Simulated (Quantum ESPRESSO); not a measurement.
**PbTe: 7 runs along one coordinate**

System: PbTe (Fm-3m, 2 atoms in the cell).
Method: Kohn-Sham DFT of a periodic cell, r2SCAN, SG15 PBE 1.2, no spin polarisation (Quantum ESPRESSO 7.5).

The 7 runs differ only in the geometry, by an even scaling of the cell at fixed fractional positions. The structure derives from an entry of the Crystallography Open Database.

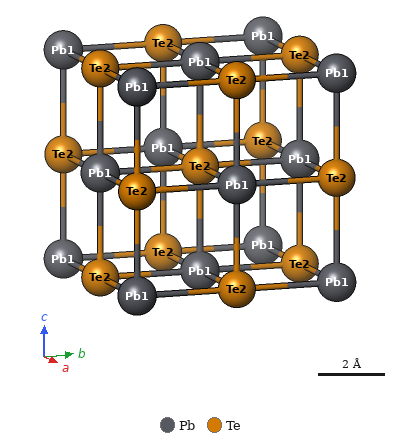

Figure 1. The structure of run 4 (ball-and-stick view of the cell 4 times as large as that of the calculation, set on its symmetry axes, seen slightly off an axis; atoms are numbered from 1 in the order of the input). An atom can appear more than once, as a periodic image.

**Input of run 4**
```
&CONTROL
  calculation = 'scf'
  prefix = 'pwscf'
  outdir = './tmp'
  pseudo_dir = './pseudo'
  tstress = .true.
  disk_io = 'nowf'
/
&SYSTEM
  ibrav = 0
  nat = 2
  ntyp = 2
  ecutwfc = 70
  nbnd = 22
  input_dft = 'r2scan'
  occupations = 'smearing'
  smearing = 'fd'
  degauss = 0.00367493
  nosym = .true.
  nr1 = 48
  nr2 = 48
  nr3 = 48
/
&ELECTRONS
  conv_thr = 1d-08
  electron_maxstep = 120
  mixing_beta = 0.5
/
ATOMIC_SPECIES
Pb   207.2000 Pb_ONCV_PBE-1.2.upf
Te   127.6000 Te_ONCV_PBE-1.2.upf
CELL_PARAMETERS angstrom
   0.0000000000    3.2310000000    3.2310000000
   3.2310000000    0.0000000000    3.2310000000
   3.2310000000    3.2310000000    0.0000000000
ATOMIC_POSITIONS crystal
Pb     0.0000000000    0.0000000000    0.0000000000
Te     0.5000000000    0.5000000000    0.5000000000
K_POINTS automatic
5 5 5 0 0 0
```

Command:
```bash
OMP_NUM_THREADS=1 mpirun -n 2 pw.x -nk 2 -in pw.in > pw.out
```

Run 2 differs from it as follows:
```diff
-   0.0000000000    3.2310000000    3.2310000000
-   3.2310000000    0.0000000000    3.2310000000
-   3.2310000000    3.2310000000    0.0000000000
+   0.0000000000    3.1873324849    3.1873324849
+   3.1873324849    0.0000000000    3.1873324849
+   3.1873324849    3.1873324849    0.0000000000
```

**Results, with one run withheld**

```csv
run,volume per atom (Å³),"free energy per atom, from the lowest run given (meV)",pressure (GPa),gap on the mesh (eV)
1,31.706,24.62,3.62,1.47
2,32.380,?,?,?
3,33.055,3.79,1.37,1.52
4,33.730,0.00,0.41,1.53
5,34.404,0.04,−0.45,1.54
6,35.079,3.53,−1.23,1.55
7,35.753,10.14,−1.93,1.56
```

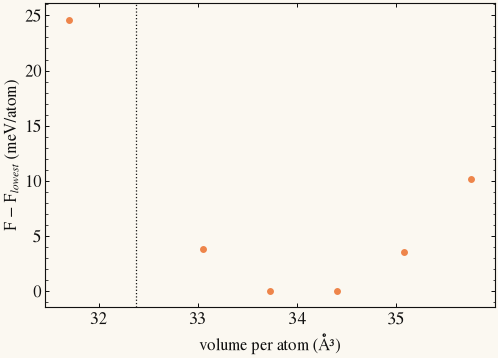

Figure 2. Free energy per atom of the runs given; the dotted line marks run 2.

Fit the runs given and predict run 2.

A cubic polynomial in V^(−2/3) (the Birch–Murnaghan form), fitted to the 6 runs given, misses them by under 0.01 meV per atom. With x = V^(−2/3) − 0.09545 Å⁻², it reads F = −0.35102 + 629.53 x + 1.154e+06 x² + 1.5338e+06 x³ (meV per atom). At run 2 it gives 11.85 meV per atom, and the run itself gives 11.83. The slope of the fit gives a pressure −dF/dV of 2.45 GPa there, and the run prints 2.43 GPa. The fit has its minimum at 34.057 Å³ per atom, where V d²F/dV² gives 43.7 GPa: the bulk modulus at this level, since symmetry fixes the shape and the positions. The gap on the mesh goes, without turning, from 1.47 eV in run 1 to 1.56 eV in run 7; run 2 has 1.50 eV. These are gaps of this functional on this mesh, which can miss the band edges; they aren't the measured gap.

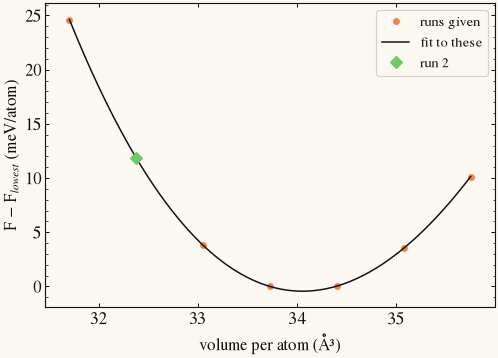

Figure 3. The fit and the withheld run.

**Some lines of the output (run 2)**
```
[...]
     total energy              =    -286.07151082 Ry
     total energy              =    -286.25254895 Ry
     total energy              =    -286.25982244 Ry
     total energy              =    -286.26066714 Ry
     total energy              =    -286.26072475 Ry
     total energy              =    -286.26073017 Ry
     total energy              =    -286.26073059 Ry
     total energy              =    -286.26073069 Ry
     total energy              =    -286.26073070 Ry
     the Fermi energy is    10.6353 ev
!    total energy              =    -286.26073070 Ry
     The total energy is F=E-TS. E is the sum of the following terms:
     Computing stress (Cartesian axis) and pressure
          total   stress  (Ry/bohr**3)                   (kbar)     P=       24.34
```

Notes: Further notes kept with the run: potentials made for another functional. Points of doubt noted for this run: potentials made for another functional. Spin–orbit coupling is left out, which matters for Pb.

Timing: 7 timed runs behind this (r2SCAN single point; inputs of 2 atoms) took 3.1 to 3.9 min of wall time each (median 3.4 min), on 2 MPI ranks of Intel Xeon Platinum 8488C (Sapphire Rapids). The hosts were shared with other jobs.
